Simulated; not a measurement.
# CdI2: relaxation and set-up runs, part 2 of 3

Aim: relax CdI2, then run the references that a scan would need.

DFT r2SCAN, scalar-relativistic, plane waves, PAW.

## 3. Relaxing cell and atoms

input.yaml reads:

```yaml
crystal:
  lattice:
    - [4.2439992147, 0.0, 0.0]
    - [-2.1219996073, 3.6754111335, 0.0]
    - [0.0, 0.0, 6.859]
  atoms:
    - { symbol: Cd, position: [0.0, 0.0, 0.0] }
    - { symbol: I, position: [0.3333333333, 0.6666666667, 0.2492] }
    - { symbol: I, position: [0.6666666667, 0.3333333333, 0.7508] }
basis:
  ecutwfc: 500
kpoints:
  mp_grid: { grid: [6, 6, 4] }
hamiltonian:
  xc: r2scan
scf:
  occupations: { method: gaussian, width: 0.02 }
output:
  forces: true
  stress: true
  eigenvalues: true
relax:
  adjacent_minimum: "off"
  f_tol: 0.005
  max_steps: 80
  cell: { stress_tol: 0.05 }
```

On the command line:

```bash
$ dft run input.yaml --threads 1 --pin off --max-ram 2048MiB --backend cpu --events-out ev --progress --plain --runs-dir out
```

Log:

```text
Warning: RAYON_NUM_THREADS=1 ignored (pool sized by the plan → 1); use --threads N
Engine: dft, x86_64-unknown-linux-gnu
Pseudopotentials: kind: paw
Pseudopotential: Cd, paw, valence charge 20, recommended cutoff 500 eV (meta_gga), Cd.paw
Pseudopotential: I, paw, valence charge 17, recommended cutoff 500 eV (meta_gga), I.paw
Functional definition: r2SCAN
  parameter k0 = 0.174
  parameter k1 = 0.065
  parameter a1 = 4.9479
  exchange = r2scan_x(k0 = k0, k1 = k1, a1 = a1)
  correlation = r2scan_c
Crystal: 3 atoms, lattice volume = 106.990 Å³
Basis set: ecut = 500 eV, 2731 PW (Γ), exchange–correlation on 128×128×216 points (64 copies of the dense FFT grid, shifted against one another)
Bands: 33, of which v1, the nominal top of the filled ones, is band 27 counted from 1 (26 counted from 0)
Symmetry: 12 space group operations
Space group: P-3m1 (ITA 164), of the structure as read, at distance tolerance 4.7e-5 Å
k-points: 24 of 144
Non-local potential: Cd, projectors of the file, l = 0: 3, l = 1: 2, l = 2: 2, l = 3: 1
Non-local potential: I, projectors of the file, l = 0: 2, l = 1: 2, l = 2: 2, l = 3: 2
PAW form: soft (Blöchl's): semilocal exchange-correlation on the pseudo side does not see the compensation charge
PAW frozen core: Cd, regenerated for the run's functional (the file was generated under x = pbe(κ = 0.804, μ = 0.2195149727645171), c = pbe(β = 0.06672455060314922))
PAW frozen core: I, regenerated for the run's functional (the file was generated under x = pbe(κ = 0.804, μ = 0.2195149727645171), c = pbe(β = 0.06672455060314922))
PAW one-centre angular grid: Cd, 590 points (default); XC on 160 Gauss nodes
PAW one-centre angular grid: I, 590 points (default); XC on 160 Gauss nodes
Initial density: superposition of atomic densities (neutral atoms: chi_scale 0, normalization atom), corrected by the library's trained network
Initial wavefunctions: pseudopotential atomic-orbital guess
Functional: x = r2scan, c = r2scan; τ floored in thin density (d = 2e-4 eV/Å³)
SCF iter   1: F=—  HF=-23326.379897 eV  |F-HF|=—  |Δ(HF+E_count)|=         —  Δρ=4.32e-3  dr2=1.63e-2  dr2_τ=1.47e-2  ethr=1.77e-3  ⟨swp⟩=8.3  Hψ=3815  notcnv=0  defer=2
preconditioner: auto → Resta (q_TF=auto, 2.434 Å⁻¹)  ε∞=3.2  [insulator: Δε(μ)=2.837 eV  Ē_g=12.319 eV  σ=0.020 eV  W_gap=1.00  n_scr=22 (ndim 8)  ℏωp=18.3 eV  f_vac=0.137  D(μ)=0.00/eV (n_scr^D=0)  ε∞_Penn≈3.2]
SCF iter   2: F=—  HF=-23326.388872 eV  |F-HF|=—  |Δ(HF+E_count)|=   8.98e-3  Δρ=2.34e-3  dr2=3.84e-3  dr2_τ=5.49e-4  ethr=3.02e-5  ⟨swp⟩=3.0  Hψ=1454  notcnv=0  defer=32
SCF iter   3: F=—  HF=-23326.390281 eV  |F-HF|=—  |Δ(HF+E_count)|=   1.41e-3  Δρ=4.86e-4  dr2=2.93e-4  dr2_τ=1.04e-5  ethr=7.12e-6  ⟨swp⟩=2.6  Hψ=1381  notcnv=0  defer=32
SCF iter   4: F=—  HF=-23326.390343 eV  |F-HF|=—  |Δ(HF+E_count)|=   6.16e-5  Δρ=9.25e-5  dr2=7.25e-6  dr2_τ=6.14e-7  ethr=5.43e-7  ⟨swp⟩=2.7  Hψ=1248  notcnv=0  defer=32
SCF iter   5: F=—  HF=-23326.390352 eV  |F-HF|=—  |Δ(HF+E_count)|=   8.60e-6  Δρ=3.40e-5  dr2=1.06e-6  dr2_τ=5.09e-8  ethr=1.34e-8  ⟨swp⟩=2.0  Hψ=1327  notcnv=0  defer=32
SCF iter   6: F=-23326.390352 eV  HF=-23326.390352 eV  |F-HF|=2.06e-9  |Δ(HF+E_count)|=   7.98e-7  Δρ=8.95e-6  dr2=6.52e-8  dr2_τ=3.11e-9  ethr=1.85e-10  ⟨swp⟩=10.2  Hψ=4218  notcnv=0
SCF 1 converged in 6 iterations: F = -23326.390352 eV  dr2 = 6.52e-8
relax step   1: F+E_penalty+E_count = -23326.39035244 eV  Δ(F+E_penalty+E_count) = +0.000e0 eV  max|allowed force component| = 5.114e-2 eV/Å  Δτ_max = 0.0000 Å  P = +1.120 GPa  Ω = 106.990 Å³  (6 SCF iters, dr2 threshold 1.00e-7 eV, accepted)
Crystal: 3 atoms, lattice volume = 113.602 Å³
Basis set: ecut = 500 eV, 2875 PW (Γ), exchange–correlation on 128×128×216 points (64 copies of the dense FFT grid, shifted against one another)
Initial density: handed on by an earlier stage of this run
Initial wavefunctions: those handed on with the density
iter 1 solved again at ethr=1.53e-4 eV; its pass at ethr=3.10e-3 eV (dr2=8.27e-2 eV) is discarded
SCF iter   1: F=—  HF=-23326.188799 eV  |F-HF|=—  |Δ(HF+E_count)|=         —  Δρ=4.93e-3  dr2=8.71e-2  dr2_τ=1.73e-1  ethr=1.53e-4  ⟨swp⟩=2.3  Hψ=4437  notcnv=0
preconditioner: auto → Resta (q_TF=auto, 2.410 Å⁻¹)  ε∞=3.2  [insulator: Δε(μ)=3.047 eV  Ē_g=12.086 eV  σ=0.020 eV  W_gap=1.00  n_scr=22 (ndim 8)  ℏωp=17.8 eV  f_vac=0.186  D(μ)=0.00/eV (n_scr^D=0)  ε∞_Penn≈3.2]
SCF iter   2: F=—  HF=-23326.404675 eV  |F-HF|=—  |Δ(HF+E_count)|=   2.16e-1  Δρ=1.93e-3  dr2=5.10e-3  dr2_τ=2.03e-4  ethr=1.53e-4  ⟨swp⟩=4.1  Hψ=1501  notcnv=0
SCF iter   3: F=—  HF=-23326.404635 eV  |F-HF|=—  |Δ(HF+E_count)|=   3.98e-5  Δρ=9.62e-4  dr2=5.47e-4  dr2_τ=3.45e-5  ethr=9.44e-6  ⟨swp⟩=3.3  Hψ=1529  notcnv=0  defer=32
SCF iter   4: F=—  HF=-23326.404823 eV  |F-HF|=—  |Δ(HF+E_count)|=   1.88e-4  Δρ=3.06e-4  dr2=1.05e-4  dr2_τ=5.09e-6  ethr=1.01e-6  ⟨swp⟩=2.0  Hψ=1311  notcnv=0  defer=32
SCF iter   5: F=—  HF=-23326.404828 eV  |F-HF|=—  |Δ(HF+E_count)|=   5.58e-6  Δρ=8.17e-5  dr2=1.06e-5  dr2_τ=1.18e-7  ethr=1.95e-7  ⟨swp⟩=2.0  Hψ=1072  notcnv=0  defer=32
SCF iter   6: F=—  HF=-23326.404833 eV  |F-HF|=—  |Δ(HF+E_count)|=   4.76e-6  Δρ=2.35e-5  dr2=5.82e-7  dr2_τ=2.06e-8  ethr=1.96e-8  ⟨swp⟩=2.0  Hψ=1072  notcnv=0  defer=32
SCF iter   7: F=-23326.404834 eV  HF=-23326.404834 eV  |F-HF|=9.67e-9  |Δ(HF+E_count)|=   6.00e-7  Δρ=1.03e-5  dr2=9.31e-8  dr2_τ=1.55e-9  ethr=5.56e-10  ⟨swp⟩=11.0  Hψ=3622  notcnv=0
SCF 2 converged in 7 iterations: F = -23326.404834 eV  dr2 = 9.31e-8
relax step   2: F+E_penalty+E_count = -23326.40483351 eV  Δ(F+E_penalty+E_count) = -1.448e-2 eV  max|allowed force component| = 8.946e-2 eV/Å  Δτ_max = 0.0698 Å  P = +0.154 GPa  Ω = 113.602 Å³  energy of the carried Pulay correction = -1.611e-3 eV  (7 SCF iters, dr2 threshold 3.00e-7 eV, accepted)
Crystal: 3 atoms, lattice volume = 113.714 Å³
iter 1 solved again at ethr=9.10e-6 eV; its pass at ethr=3.10e-3 eV (dr2=4.91e-3 eV) is discarded
SCF iter   1: F=—  HF=-23326.401869 eV  |F-HF|=—  |Δ(HF+E_count)|=         —  Δρ=1.58e-3  dr2=5.52e-3  dr2_τ=1.25e-2  ethr=9.10e-6  ⟨swp⟩=2.4  Hψ=4388  notcnv=0
preconditioner: auto → Resta (q_TF=auto, 2.410 Å⁻¹)  ε∞=3.1  [insulator: Δε(μ)=2.830 eV  Ē_g=12.189 eV  σ=0.020 eV  W_gap=1.00  n_scr=22 (ndim 8)  ℏωp=17.8 eV  f_vac=0.172  D(μ)=0.00/eV (n_scr^D=0)  ε∞_Penn≈3.1]
SCF iter   2: F=—  HF=-23326.406351 eV  |F-HF|=—  |Δ(HF+E_count)|=   4.48e-3  Δρ=6.20e-4  dr2=3.56e-4  dr2_τ=1.32e-5  ethr=9.10e-6  ⟨swp⟩=3.2  Hψ=1502  notcnv=0
SCF iter   3: F=—  HF=-23326.406386 eV  |F-HF|=—  |Δ(HF+E_count)|=   3.44e-5  Δρ=2.79e-4  dr2=6.43e-5  dr2_τ=1.35e-6  ethr=6.59e-7  ⟨swp⟩=2.0  Hψ=1233  notcnv=0
SCF iter   4: F=—  HF=-23326.406401 eV  |F-HF|=—  |Δ(HF+E_count)|=   1.58e-5  Δρ=4.82e-5  dr2=3.73e-6  dr2_τ=1.05e-7  ethr=1.19e-7  ⟨swp⟩=2.0  Hψ=1104  notcnv=0
SCF iter   5: F=—  HF=-23326.406402 eV  |F-HF|=—  |Δ(HF+E_count)|=   8.15e-7  Δρ=2.01e-5  dr2=4.47e-7  dr2_τ=1.32e-8  ethr=6.91e-9  ⟨swp⟩=2.0  Hψ=1368  notcnv=0
SCF iter   6: F=-23326.406402 eV  HF=-23326.406402 eV  |F-HF|=1.04e-8  |Δ(HF+E_count)|=   2.12e-7  Δρ=6.66e-6  dr2=4.36e-8  dr2_τ=1.05e-9  ethr=5.56e-10  ⟨swp⟩=6.8  Hψ=3245  notcnv=0
SCF 3 converged in 6 iterations: F = -23326.406402 eV  dr2 = 4.36e-8
relax step   3: F+E_penalty+E_count = -23326.40640244 eV  Δ(F+E_penalty+E_count) = -1.569e-3 eV  max|allowed force component| = 8.696e-2 eV/Å  Δτ_max = 0.0274 Å  P = -0.309 GPa  Ω = 113.714 Å³  energy of the carried Pulay correction = -1.637e-3 eV  (6 SCF iters, dr2 threshold 3.00e-7 eV, accepted)
Crystal: 3 atoms, lattice volume = 113.631 Å³
iter 1 solved again at ethr=1.64e-6 eV; its pass at ethr=3.10e-3 eV (dr2=8.85e-4 eV) is discarded
SCF iter   1: F=—  HF=-23326.406583 eV  |F-HF|=—  |Δ(HF+E_count)|=         —  Δρ=7.69e-4  dr2=1.01e-3  dr2_τ=3.48e-3  ethr=1.64e-6  ⟨swp⟩=2.9  Hψ=4216  notcnv=0
preconditioner: auto → Resta (q_TF=auto, 2.410 Å⁻¹)  ε∞=3.1  [insulator: Δε(μ)=2.852 eV  Ē_g=12.200 eV  σ=0.020 eV  W_gap=1.00  n_scr=22 (ndim 8)  ℏωp=17.8 eV  f_vac=0.179  D(μ)=0.00/eV (n_scr^D=0)  ε∞_Penn≈3.1]
SCF iter   2: F=—  HF=-23326.408305 eV  |F-HF|=—  |Δ(HF+E_count)|=   1.72e-3  Δρ=3.23e-4  dr2=6.47e-5  dr2_τ=2.14e-6  ethr=1.64e-6  ⟨swp⟩=2.8  Hψ=1413  notcnv=0
SCF iter   3: F=—  HF=-23326.408311 eV  |F-HF|=—  |Δ(HF+E_count)|=   5.26e-6  Δρ=1.40e-4  dr2=1.05e-5  dr2_τ=2.74e-7  ethr=1.20e-7  ⟨swp⟩=2.0  Hψ=1248  notcnv=0
SCF iter   4: F=—  HF=-23326.408315 eV  |F-HF|=—  |Δ(HF+E_count)|=   4.83e-6  Δρ=2.11e-5  dr2=5.20e-7  dr2_τ=1.96e-8  ethr=1.95e-8  ⟨swp⟩=2.0  Hψ=1152  notcnv=0
SCF iter   5: F=-23326.408316 eV  HF=-23326.408316 eV  |F-HF|=1.35e-8  |Δ(HF+E_count)|=   1.43e-7  Δρ=8.40e-6  dr2=6.95e-8  dr2_τ=2.79e-9  ethr=5.56e-10  ⟨swp⟩=7.1  Hψ=3491  notcnv=0
SCF 4 converged in 5 iterations: F = -23326.408316 eV  dr2 = 6.95e-8
relax step   4: F+E_penalty+E_count = -23326.40831556 eV  Δ(F+E_penalty+E_count) = -1.913e-3 eV  max|allowed force component| = 1.301e-2 eV/Å  Δτ_max = 0.0145 Å  P = -0.046 GPa  Ω = 113.631 Å³  energy of the carried Pulay correction = -1.617e-3 eV  (5 SCF iters, dr2 threshold 3.00e-7 eV, accepted)
Crystal: 3 atoms, lattice volume = 114.432 Å³
Basis set: ecut = 500 eV, 2949 PW (Γ), exchange–correlation on 128×128×216 points (64 copies of the dense FFT grid, shifted against one another)
iter 1 solved again at ethr=3.53e-6 eV; its pass at ethr=3.10e-3 eV (dr2=1.90e-3 eV) is discarded
SCF iter   1: F=—  HF=-23326.401489 eV  |F-HF|=—  |Δ(HF+E_count)|=         —  Δρ=9.57e-4  dr2=2.02e-3  dr2_τ=7.72e-3  ethr=3.53e-6  ⟨swp⟩=3.0  Hψ=4757  notcnv=0
preconditioner: auto → Resta (q_TF=auto, 2.407 Å⁻¹)  ε∞=3.1  [insulator: Δε(μ)=2.868 eV  Ē_g=12.189 eV  σ=0.020 eV  W_gap=1.00  n_scr=22 (ndim 8)  ℏωp=17.7 eV  f_vac=0.187  D(μ)=0.00/eV (n_scr^D=0)  ε∞_Penn≈3.1]
SCF iter   2: F=—  HF=-23326.408718 eV  |F-HF|=—  |Δ(HF+E_count)|=   7.23e-3  Δρ=4.11e-4  dr2=7.63e-5  dr2_τ=7.47e-6  ethr=3.53e-6  ⟨swp⟩=3.1  Hψ=1601  notcnv=0
SCF iter   3: F=—  HF=-23326.408769 eV  |F-HF|=—  |Δ(HF+E_count)|=   5.05e-5  Δρ=2.10e-4  dr2=1.75e-5  dr2_τ=1.59e-6  ethr=1.41e-7  ⟨swp⟩=2.8  Hψ=1618  notcnv=0
SCF iter   4: F=—  HF=-23326.408790 eV  |F-HF|=—  |Δ(HF+E_count)|=   2.06e-5  Δρ=5.93e-5  dr2=2.54e-6  dr2_τ=7.56e-8  ethr=3.24e-8  ⟨swp⟩=2.1  Hψ=1141  notcnv=0
SCF iter   5: F=—  HF=-23326.408790 eV  |F-HF|=—  |Δ(HF+E_count)|=   4.78e-7  Δρ=1.34e-5  dr2=2.24e-7  dr2_τ=3.64e-9  ethr=4.70e-9  ⟨swp⟩=2.0  Hψ=1365  notcnv=0
SCF iter   6: F=-23326.408790 eV  HF=-23326.408790 eV  |F-HF|=4.71e-9  |Δ(HF+E_count)|=   9.11e-8  Δρ=3.41e-6  dr2=1.10e-8  dr2_τ=6.49e-10  ethr=5.04e-11  ⟨swp⟩=6.5  Hψ=3376  notcnv=0
SCF 5 converged in 6 iterations: F = -23326.408790 eV  dr2 = 1.10e-8
relax step   5: F+E_penalty+E_count = -23326.40879022 eV  Δ(F+E_penalty+E_count) = -4.747e-4 eV  max|allowed force component| = 4.928e-4 eV/Å  Δτ_max = 0.0148 Å  P = -0.008 GPa  Ω = 114.432 Å³  energy of the carried Pulay correction = -1.806e-3 eV  (6 SCF iters, dr2 threshold 2.72e-8 eV, accepted)
Initial wavefunctions: pseudopotential atomic-orbital guess (no wavefunctions were taken with the density)
iter 1 solved again at ethr=6.08e-7 eV; its pass at ethr=3.10e-3 eV (dr2=3.28e-4 eV) is discarded
SCF iter   1: F=—  HF=-23326.409463 eV  |F-HF|=—  |Δ(HF+E_count)|=         —  Δρ=2.41e-4  dr2=3.17e-6  dr2_τ=1.74e-5  ethr=6.08e-7  ⟨swp⟩=3.1  Hψ=5813  notcnv=0
preconditioner: auto → Resta (q_TF=auto, 2.407 Å⁻¹)  ε∞=3.1  [insulator: Δε(μ)=2.855 eV  Ē_g=12.208 eV  σ=0.020 eV  W_gap=1.00  n_scr=22 (ndim 8)  ℏωp=17.7 eV  f_vac=0.187  D(μ)=0.00/eV (n_scr^D=0)  ε∞_Penn≈3.1]
SCF iter   2: F=—  HF=-23326.410841 eV  |F-HF|=—  |Δ(HF+E_count)|=   1.38e-3  Δρ=1.22e-4  dr2=7.86e-7  dr2_τ=5.85e-6  ethr=5.87e-9  ⟨swp⟩=3.7  Hψ=1815  notcnv=0
SCF iter   3: F=—  HF=-23326.410974 eV  |F-HF|=—  |Δ(HF+E_count)|=   1.34e-4  Δρ=1.57e-5  dr2=4.08e-8  dr2_τ=8.60e-8  ethr=1.46e-9  ⟨swp⟩=3.1  Hψ=1752  notcnv=0
SCF iter   4: F=—  HF=-23326.410976 eV  |F-HF|=—  |Δ(HF+E_count)|=   1.58e-6  Δρ=2.12e-6  dr2=3.12e-9  dr2_τ=5.64e-10  ethr=7.56e-11  ⟨swp⟩=3.0  Hψ=1477  notcnv=0
SCF iter   5: F=—  HF=-23326.410976 eV  |F-HF|=—  |Δ(HF+E_count)|=   5.82e-9  Δρ=3.88e-7  dr2=1.82e-10  dr2_τ=1.97e-11  ethr=5.78e-12  ⟨swp⟩=2.0  Hψ=1104  notcnv=0
SCF iter   6: F=-23326.410976 eV  HF=-23326.410976 eV  |F-HF|=3.64e-11  |Δ(HF+E_count)|=  4.84e-10  Δρ=1.07e-7  dr2=2.50e-11  dr2_τ=4.56e-13  ethr=1.00e-12  ⟨swp⟩=8.5  Hψ=4127  notcnv=0
SCF 6 converged in 6 iterations: F = -23326.410976 eV  dr2 = 2.50e-11
relax step   6: F+E_penalty+E_count = -23326.41097596 eV  Δ(F+E_penalty+E_count) = -2.186e-3 eV  max|allowed force component| = 7.833e-4 eV/Å  Δτ_max = 0.0000 Å  P = +0.005 GPa  Ω = 114.432 Å³  stress off target by 3.68e-2 GPa  SCF on the basis re-selected at this cell (its energy is not comparable with the rows above)  (6 SCF iters)
basis re-selected at this cell: Δ(F+E_penalty+E_count) = -2.186e-3 eV, ΔP = +0.014 GPa vs the last step (what re-selecting the basis moved, of the pressure what is left beyond the Pulay correction that the steps carried, after the strain that the cell walked since its last selection, with what the two solves' SCF thresholds leave and, on support functions, any second-order correction that the steps lacked; it is no measure of the basis error at this ecutwfc). This SCF's stress stands 3.68e-2 GPa from its target on what of the cell is left free (relax.cell.stress_tol is 5.00e-2 GPa) and its largest allowed force component is 7.83e-4 eV/Å (relax.f_tol is 5.00e-3 eV/Å): within both
SCF converged after 6 iterations
Free energy (F): -23326.410976 eV
Harris-Foulkes:  -23326.410976 eV  (|F-HF|=3.64e-11)
Internal energy: -23326.410976 eV  (E = F + TS)
E sigma→0 (E₀):  -23326.410976 eV
Fermi energy:    6.449547 eV
--- Per-component energies (eV) ---
  E_band       = -1355.668191
  E_kinetic    = 881.684013
  E_local      = -8873.614669  (includes V_loc(G=0)·N_el)
  E_nonlocal   = -145.588887
  E_hartree    = 4344.941649
  E_xc         = -409.071975
  E_vxc        = -523.295527  (∫ρ·V_xc dr)
  E_paw        = -13784.648748  (= ΣΔE_a)
  E_vpaw       = -1418.101314  (= ΣTr[D̂ρ^β])
  E_aug_tail   = -0.000053  (compensation charges beyond the density's cutoff)
  E_vtau       = 33.364980  (kinetic-family band-sum trace: ∫τ·v_τ [+ j·A + Jᵃ·Aᵃ] dr)
  E_ewald      = -5339.693640
  E_core_change = -0.418665  (= ΣΔE_core)
  E_smearing   = -0.000000  (= −TS)
  E_closure    = 0.000000  (closes the sum)
  Σ components = -23326.410976   (vs F -23326.410976, Δ=0.00e0)
--- Forces (eV/Å), atoms counted from 1 ---
  atom   1  Cd     0.00000000     0.00000000     0.00000000
  atom   2  I     -0.00000000    -0.00000000     0.00078326
  atom   3  I      0.00000000     0.00000000    -0.00078326
  max |Σ_I F_I| component: 2.31e-18 eV/Å
--- Stress (GPa, compression-positive) ---
       -0.010656       0.000000      -0.000000
        0.000000      -0.010656      -0.000000
       -0.000000      -0.000000       0.036836
  P = ⅓ Tr σ = 0.0052 GPa (0.052 kbar)
--- Band table (eV; the first three rows and the last of 24) ---
  k-point 0: bands = ["-99.2109", "-59.3783", "-59.3783", "-59.3742", "-39.5201", "-39.5201", "-39.5201", "-39.5201", "-39.5052", "-39.5052", "-39.5047", "-39.5047", "-39.4981", "-39.4979", "-7.2330", "-6.6023", "-2.7859", "-2.7859", "-2.6645", "-2.5968", "-2.5968", "1.5752", "4.7437", "4.7437", "4.8001", "4.9314", "4.9314", "8.0881", "10.1273", "11.9184", "11.9184", "13.6472", "14.6175"]
  k-point 1: bands = ["-99.2108", "-59.3783", "-59.3783", "-59.3742", "-39.5201", "-39.5201", "-39.5201", "-39.5201", "-39.5051", "-39.5051", "-39.5047", "-39.5047", "-39.4980", "-39.4979", "-7.1880", "-6.6623", "-2.7858", "-2.7858", "-2.6616", "-2.5968", "-2.5968", "1.8110", "4.2735", "4.7027", "4.7027", "4.9784", "4.9784", "8.5465", "10.1488", "11.8466", "11.8466", "13.6338", "14.0867"]
  k-point 2: bands = ["-99.2108", "-59.3783", "-59.3783", "-59.3742", "-39.5201", "-39.5201", "-39.5201", "-39.5201", "-39.5051", "-39.5051", "-39.5048", "-39.5048", "-39.4980", "-39.4979", "-7.1303", "-6.7347", "-2.7857", "-2.7857", "-2.6589", "-2.5968", "-2.5968", "2.1457", "3.7100", "4.6725", "4.6725", "5.0145", "5.0145", "8.9695", "10.1568", "11.7794", "11.7794", "13.5773", "13.7203"]
  k-point 23: bands = ["-99.2109", "-59.3785", "-59.3785", "-59.3742", "-39.5198", "-39.5197", "-39.5197", "-39.5197", "-39.5052", "-39.5051", "-39.5051", "-39.5048", "-39.4976", "-39.4976", "-6.5517", "-6.5517", "-2.6232", "-2.6232", "-2.5697", "-2.5464", "-2.5464", "1.5123", "2.5720", "2.5720", "2.9453", "4.7119", "4.7119", "8.8317", "11.2779", "11.2779", "12.7776", "13.4443", "14.5527"]
--- Relaxed structure (5 steps of the walk, 5 accepted, 1 SCFs on fresh bases) ---
  F+E_penalty+E_count = -23326.41097596 eV   max|allowed force component| = 7.833e-4 eV/Å   (the final SCF, on the basis selected at the relaxed cell)
  cell:  # Å, volume = 114.4317 Å³
    - [4.291021713357674, -2.918737023696078e-11, 2.2956579312416146e-34]
    - [-2.14551085665356, 3.716133811972967, -1.1088319399541552e-33]
    - [3.7101603825618818e-34, -1.8550801912809408e-33, 7.1761982321566435]
  atoms:
    - { symbol: Cd, position: [1.172738584464662e-34, 1.1353418872740483e-34, 0.0] }
    - { symbol: I, position: [0.3333333333333333, 0.6666666666666667, 0.23873869341868456] }
    - { symbol: I, position: [0.6666666666666666, 0.33333333333333337, 0.7612613065813154] }
```

It took 74 s on 1 thread of Intel Xeon Platinum 8259CL at 2.50GHz (Skylake/Cascade Lake), shared host; peak memory 0.71 GiB.

The steps of the relaxation:

```csv
step,E - E(step 1) (eV/cell),largest force component (eV/Å),pressure (GPa),volume (Å³)
1,0.0000,0.0511,1.12,106.99
2,-0.0145,0.0895,0.15,113.60
3,-0.0161,0.0870,-0.31,113.71
4,-0.0180,0.0130,-0.05,113.63
5,-0.0184,0.0005,-0.01,114.43
6,-0.0206,0.0008,0.01,114.43
```

Step 1 is the start. Step 6 repeats the geometry before it on a plane-wave basis chosen anew for that cell, so its energy need not be comparable with the rows above.

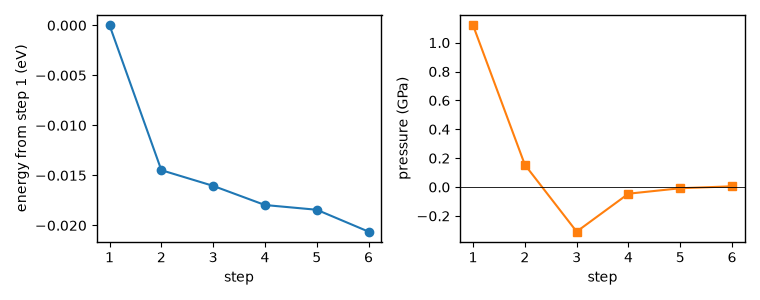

Energy and pressure along the relaxation.

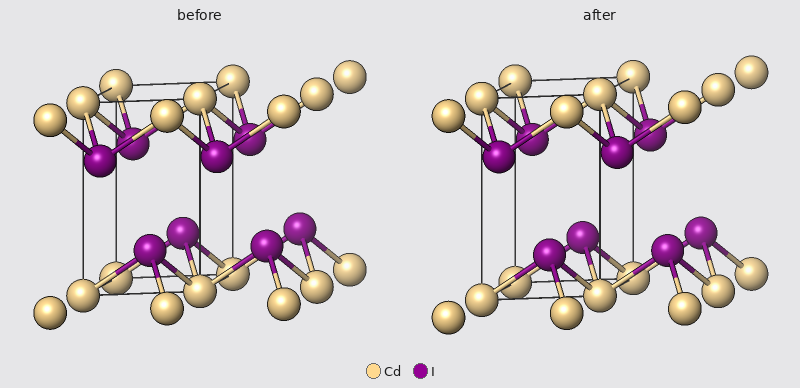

Before and after, at one scale.

|  | before | after | change |
| --- | --- | --- | --- |
| a (Å) | 4.244 | 4.291 | +1.1 % |
| b (Å) | 4.244 | 4.291 | +1.1 % |
| c (Å) | 6.859 | 7.176 | +4.6 % |
| volume (Å³/atom) | 35.66 | 38.14 | +7.0 % |
| shortest distance (Å) | 2.988 | 3.012 | +0.8 % |
| space group (0.01 Å) | P-3m1 | P-3m1 | same |

Forces and stress were held to the start's 12 operations: a distortion of lower symmetry was not tested.

(Part 2 of 3 ends here.)
